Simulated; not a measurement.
# Two runs on SiO2

System: SiO2 (P4₂/mnm, 6 atoms in the cell).
Method of the first run: Kohn-Sham DFT of a periodic cell, PBE, JTH PAW, no spin polarisation (unnamed code).

The structure derives from a Materials Project entry. Text and figures count atoms from 1; the logs count them from 0 in places.

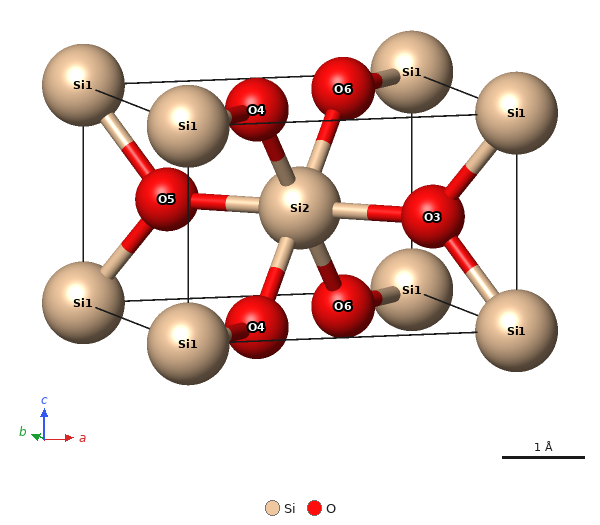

Fig. 1: The input geometry (ball-and-stick view of the cell of the calculation, seen slightly off an axis; atoms are numbered from 1 in the order of the input).

## The input, the first run
```yaml
crystal:
  lattice:
    - [4.233169, 0.0, 0.0]
    - [0.0, 4.233169, 0.0]
    - [0.0, 0.0, 2.693495]
  atoms:
    - { symbol: Si, position: [0.0, 0.0, 0.0] }
    - { symbol: Si, position: [0.5, 0.5, 0.5] }
    - { symbol: O, position: [0.806839, 0.193161, 0.5] }
    - { symbol: O, position: [0.306839, 0.306839, 0.0] }
    - { symbol: O, position: [0.193161, 0.806839, 0.5] }
    - { symbol: O, position: [0.693161, 0.693161, 0.0] }
hamiltonian:
  xc: pbe
  pseudopotentials: { kind: paw, source: jth }
kpoints:
  mp_grid: { grid: [6, 6, 10] }
scf:
  occupations: { method: fermi_dirac, width: 0.05 }
output:
  forces: true
  stress: true
  eigenvalues: true
relax:
  f_tol: 0.01
  max_steps: 40
  cell: { stress_tol: 0.05 }
```

Launched with:
```bash
dft run input.yaml --threads 2 --pin off --max-ram 5632MiB --backend cpu --events-out ev --progress --plain --runs-dir out
```

Hardware: 2 threads of Arm Neoverse V1, 24 GiB of memory available, shared host.

## Output, shortened to warnings, some set-up lines, iterations and results (the first run)
```
Warning: [file] the checks of this Si dataset prove no rule for summing its radial tables, as where they were carried onto another mesh than they were made on, and Gregory's rule is taken, under which a leading mesh point left out moves its sums only by what lay on the interval it spanned. That does not make them correct, and they differ from Quantum ESPRESSO's on this file; a re-export a …
Warning: [file] the checks of this O dataset prove no rule for summing its radial tables, as where they were carried onto another mesh than they were made on, and Gregory's rule is taken, under which a leading mesh point left out moves its sums only by what lay on the interval it spanned. That does not make them correct, and they differ from Quantum ESPRESSO's on this file; a re-export a fraction …
Basis set: ecut = 1380 eV, 5597 PW (Γ), exchange–correlation on 128×128×80 points (8 copies of the dense FFT grid, shifted against one another)
Symmetry: 16 space group operations
k-points: 60 of 360
Initial density: superposition of atomic densities (chi_scale 0.1, normalization cell, long waves kept (reshape's long-wave potential 0.00 eV rms))
[...]
SCF iter   1: F=—  HF=-3549.315583 eV  |F-HF|=—  |Δ(HF+E_count)|=         —  Δρ=1.44e-1  dr2=8.17e0  ethr=3.10e-3  ⟨swp⟩=10.7  Hψ=10392  notcnv=0  defer=2
SCF iter   2: F=—  HF=-3547.138147 eV  |F-HF|=—  |Δ(HF+E_count)|=    2.18e0  Δρ=6.88e-2  dr2=8.61e-1  ethr=3.10e-3  ⟨swp⟩=4.1  Hψ=3839  notcnv=0  defer=106
SCF iter   3: F=—  HF=-3546.960888 eV  |F-HF|=—  |Δ(HF+E_count)|=   1.77e-1  Δρ=2.45e-2  dr2=9.86e-2  ethr=2.69e-3  ⟨swp⟩=2.6  Hψ=2691  notcnv=0  defer=108
SCF iter   4: F=—  HF=-3546.985151 eV  |F-HF|=—  |Δ(HF+E_count)|=   2.43e-2  Δρ=1.43e-3  dr2=3.48e-4  ethr=3.08e-4  ⟨swp⟩=2.1  Hψ=1549  notcnv=0  defer=108
SCF iter   5: F=—  HF=-3546.985517 eV  |F-HF|=—  |Δ(HF+E_count)|=   3.66e-4  Δρ=2.14e-4  dr2=9.72e-6  ethr=1.09e-6  ⟨swp⟩=3.4  Hψ=2685  notcnv=0  defer=108
[... 35 lines ...]
SCF iter   1: F=—  HF=-3546.988213 eV  |F-HF|=—  |Δ(HF+E_count)|=         —  Δρ=1.15e-5  dr2=2.11e-9  ethr=9.91e-8  ⟨swp⟩=6.3  Hψ=17490  notcnv=0
SCF iter   2: F=—  HF=-3546.988250 eV  |F-HF|=—  |Δ(HF+E_count)|=   3.68e-5  Δρ=5.85e-6  dr2=5.68e-10  ethr=6.58e-12  ⟨swp⟩=6.0  Hψ=5213  notcnv=0
SCF iter   3: F=-3546.988250 eV  HF=-3546.988250 eV  |F-HF|=9.70e-10  |Δ(HF+E_count)|=   1.27e-8  Δρ=1.57e-6  dr2=5.03e-11  ethr=1.00e-12  ⟨swp⟩=10.2  Hψ=9927  notcnv=0
SCF 7 converged in 3 iterations: F = -3546.988250 eV  dr2 = 5.03e-11
relax step   7: F+E_penalty+E_count = -3546.98824972 eV  Δ(F+E_penalty+E_count) = +1.136e-4 eV  max|allowed force component| = 3.682e-4 eV/Å  Δτ_max = 0.0000 Å  P = -0.000 …
basis re-selected at this cell: Δ(F+E_penalty+E_count) = +1.136e-4 eV, ΔP = -0.000 GPa vs the last step (what re-selecting the basis moved, of the pressure what is left beyond the Pulay correction that the steps carried, after the strain that the cell walked since its last selection, with what the …
SCF converged after 3 iterations
Free energy (F): -3546.988250 eV
Harris-Foulkes:  -3546.988250 eV  (|F-HF|=9.70e-10)
Internal energy: -3546.988250 eV  (E = F + TS)
E sigma→0 (E₀):  -3546.988250 eV
Fermi energy:    12.679911 eV
--- Per-component energies (eV) ---
  E_band       = 55.389522
  E_kinetic    = 944.063746
  E_local      = -1397.956787  (includes V_loc(G=0)·N_el)
  E_nonlocal   = 260.762229
  E_hartree    = 441.885170
  E_xc         = -460.733813
  E_vxc        = -523.421005  (∫ρ·V_xc dr)
  E_paw        = -1613.692699  (= ΣΔE_a)
  E_vpaw       = -111.828889  (= ΣTr[D̂ρ^β])
  E_aug_tail   = -0.000035  (compensation charges beyond the density's cutoff)
  E_ewald      = -1721.316062
  E_smearing   = -0.000000  (= −TS)
  E_closure    = 0.000000  (closes the sum)
  Σ components = -3546.988250   (vs F -3546.988250, Δ=0.00e0)
--- Forces (eV/Å), atoms counted from 1 ---
  atom   1  Si    -0.00000000     0.00000000     0.00000000
  atom   2  Si     0.00000000     0.00000000     0.00000000
  atom   3  O      0.00036822    -0.00036822    -0.00000000
  atom   4  O      0.00036822     0.00036822     0.00000000
  atom   5  O     -0.00036822     0.00036822     0.00000000
  atom   6  O     -0.00036822    -0.00036822    -0.00000000
  max |Σ_I F_I| component: 1.52e-18 eV/Å
--- Stress (GPa, compression-positive) ---
       -0.006377      -0.000000      -0.000000
       -0.000000      -0.006377       0.000000
       -0.000000       0.000000       0.012447
  P = ⅓ Tr σ = -0.0001 GPa (-0.001 kbar)
--- Relaxed structure (6 steps of the walk, 5 accepted, 1 SCFs on fresh bases) ---
  F+E_penalty+E_count = -3546.98824972 eV   max|allowed force component| = 3.682e-4 eV/Å   (the final SCF, on the basis selected at the relaxed cell)
  cell:  # Å, volume = 47.9330 Å³
    - [4.2261586116593355, 7.697204119197895e-35, 1.9592877874322403e-34]
    - [1.329517075134182e-34, 4.2261586116593355, -1.959288321250373e-34]
    - [3.396995229422027e-41, -1.24666255867561e-34, 2.683757898111363]
  atoms:
[...]
```

For the second run the input was changed thus:
```diff
-  pseudopotentials: { kind: paw, source: jth }
+  pseudopotentials: { kind: nc, accuracy: standard }
```

Predict how the results change.

The total energies belong to different models, so their difference says nothing on which is more stable or more accurate. The volume per atom goes from 7.99 to 8.02 Å³. The SCF takes 19 iterations over all geometry steps against 31. On the same kind of shared host the second run took about 0.36 times as long.

## Output, shortened to warnings, some set-up lines, iterations and results (the second run)
```
Basis set: ecut = 1142.878222 eV, 4235 PW (Γ), exchange–correlation on 96×96×60 points (8 copies of the dense FFT grid, shifted against one another)
Symmetry: 16 space group operations
k-points: 60 of 360
Initial density: superposition of atomic densities (chi_scale 0.1, normalization cell, long waves kept (reshape's long-wave potential 0.00 eV rms))
[...]
SCF iter   1: F=—  HF=-2039.607932 eV  |F-HF|=—  |Δ(HF+E_count)|=         —  Δρ=1.46e-1  dr2=8.09e0  ethr=3.10e-3  ⟨swp⟩=6.2  Hψ=6986  notcnv=0
SCF iter   2: F=—  HF=-2037.371283 eV  |F-HF|=—  |Δ(HF+E_count)|=    2.24e0  Δρ=6.28e-2  dr2=6.54e-1  ethr=3.10e-3  ⟨swp⟩=3.1  Hψ=3382  notcnv=0  defer=105
SCF iter   3: F=—  HF=-2037.244960 eV  |F-HF|=—  |Δ(HF+E_count)|=   1.26e-1  Δρ=2.43e-2  dr2=9.12e-2  ethr=2.04e-3  ⟨swp⟩=2.6  Hψ=2698  notcnv=0  defer=106
SCF iter   4: F=—  HF=-2037.256258 eV  |F-HF|=—  |Δ(HF+E_count)|=   1.13e-2  Δρ=2.17e-3  dr2=7.11e-4  ethr=2.85e-4  ⟨swp⟩=2.3  Hψ=1665  notcnv=0  defer=106
SCF iter   5: F=—  HF=-2037.256570 eV  |F-HF|=—  |Δ(HF+E_count)|=   3.12e-4  Δρ=2.44e-4  dr2=7.34e-6  ethr=2.22e-6  ⟨swp⟩=2.9  Hψ=2213  notcnv=0  defer=106
[... 17 lines ...]
SCF iter   3: F=—  HF=-2037.257108 eV  |F-HF|=—  |Δ(HF+E_count)|=   1.33e-8  Δρ=1.31e-6  dr2=2.32e-10  ethr=1.11e-10  ⟨swp⟩=2.3  Hψ=2290  notcnv=0
SCF iter   4: F=—  HF=-2037.257108 eV  |F-HF|=—  |Δ(HF+E_count)|=  2.46e-10  Δρ=4.54e-7  dr2=6.55e-11  ethr=1.00e-12  ⟨swp⟩=6.1  Hψ=5850  notcnv=0
SCF iter   5: F=-2037.257108 eV  HF=-2037.257108 eV  |F-HF|=1.14e-12  |Δ(HF+E_count)|=  1.32e-11  Δρ=1.48e-7  dr2=3.77e-12  ethr=1.00e-12  ⟨swp⟩=4.0  Hψ=4439  notcnv=0
SCF 4 converged in 5 iterations: F = -2037.257108 eV  dr2 = 3.77e-12
relax step   4: F+E_penalty+E_count = -2037.25710751 eV  Δ(F+E_penalty+E_count) = +5.548e-5 eV  max|allowed force component| = 1.598e-3 eV/Å  Δτ_max = 0.0000 Å  P = +0.007 …
basis re-selected at this cell: Δ(F+E_penalty+E_count) = +5.548e-5 eV, ΔP = -0.003 GPa vs the last step (what re-selecting the basis moved, of the pressure what is left beyond the Pulay correction that the steps carried, after the strain that the cell walked since its last selection, with what the …
SCF converged after 5 iterations
Free energy (F): -2037.257108 eV
Harris-Foulkes:  -2037.257108 eV  (|F-HF|=1.14e-12)
Internal energy: -2037.257108 eV  (E = F + TS)
E sigma→0 (E₀):  -2037.257108 eV
Fermi energy:    12.628344 eV
--- Per-component energies (eV) ---
  E_band       = 54.840249
  E_kinetic    = 1333.901955
  E_local      = -1264.832179  (includes V_loc(G=0)·N_el)
  E_nonlocal   = -269.237518
  E_hartree    = 434.934356
  E_xc         = -552.398340
  E_vxc        = -614.860777  (∫ρ·V_xc dr)
  E_ewald      = -1719.625383
  E_smearing   = -0.000000  (= −TS)
  E_closure    = 0.000000  (closes the sum)
  Σ components = -2037.257108   (vs F -2037.257108, Δ=0.00e0)
--- Forces (eV/Å), atoms counted from 1 ---
  atom   1  Si    -0.00000000     0.00000000     0.00000000
  atom   2  Si    -0.00000000     0.00000000     0.00000000
  atom   3  O      0.00159829    -0.00159829     0.00000000
  atom   4  O      0.00159829     0.00159829     0.00000000
  atom   5  O     -0.00159829     0.00159829    -0.00000000
  atom   6  O     -0.00159829    -0.00159829    -0.00000000
  max |Σ_I F_I| component: 7.81e-18 eV/Å
--- Stress (GPa, compression-positive) ---
        0.021357      -0.000000       0.000000
       -0.000000       0.021357      -0.000000
        0.000000      -0.000000      -0.021891
  P = ⅓ Tr σ = 0.0069 GPa (0.069 kbar)
--- Relaxed structure (3 steps of the walk, 3 accepted, 1 SCFs on fresh bases) ---
  F+E_penalty+E_count = -2037.25710751 eV   max|allowed force component| = 1.598e-3 eV/Å   (the final SCF, on the basis selected at the relaxed cell)
  cell:  # Å, volume = 48.0988 Å³
    - [4.228898224662316, -9.096695777233876e-35, -1.903308654928934e-33]
    - [-9.096695777233876e-35, 4.228898224662316, -5.038169968929532e-34]
    - [-1.1932341633037982e-33, -3.205703722308712e-34, 2.6895523283845484]
  atoms:
    - { symbol: Si, position: [8.003771616529384e-22, 6.669809680441091e-22, -4.143077935472778e-36] }
    - { symbol: Si, position: [0.5, 0.5, 0.5] }
[...]
```

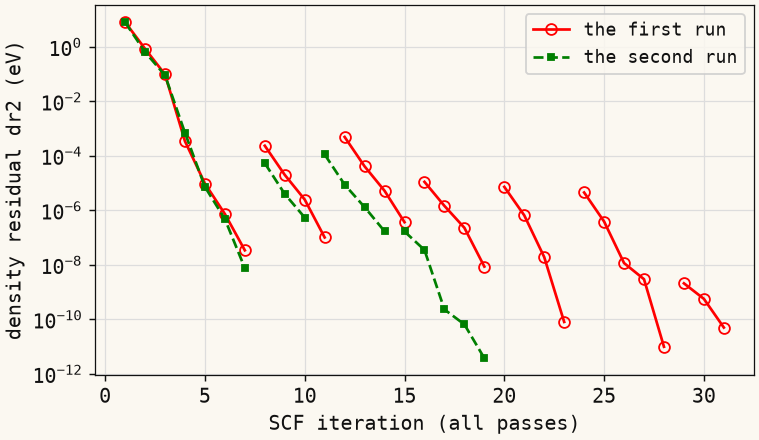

Fig. 2: Convergence of the two runs: density residual dr2 against the SCF iteration. A break in a curve parts two SCF passes. The first run takes 31 iterations in all, and the second run takes 19.

## The two runs side by side

| quantity | the first run | the second run |
| --- | --- | --- |
| outcome | converged | converged |
| free energy per atom (eV) | −591.1647 | −339.5429 |
| gap on the mesh (eV) | 5.13 | 5.14 |
| pressure (GPa) | 0.00 | 0.01 |
| volume per atom (Å³) | 7.99 | 8.02 |
| largest force (eV/Å) | 0.001 | 0.002 |
| SCF iterations | 31 | 19 |
| irreducible k-points | 60 | 60 |
| wall time (shared host) | 79 s | 28 s |
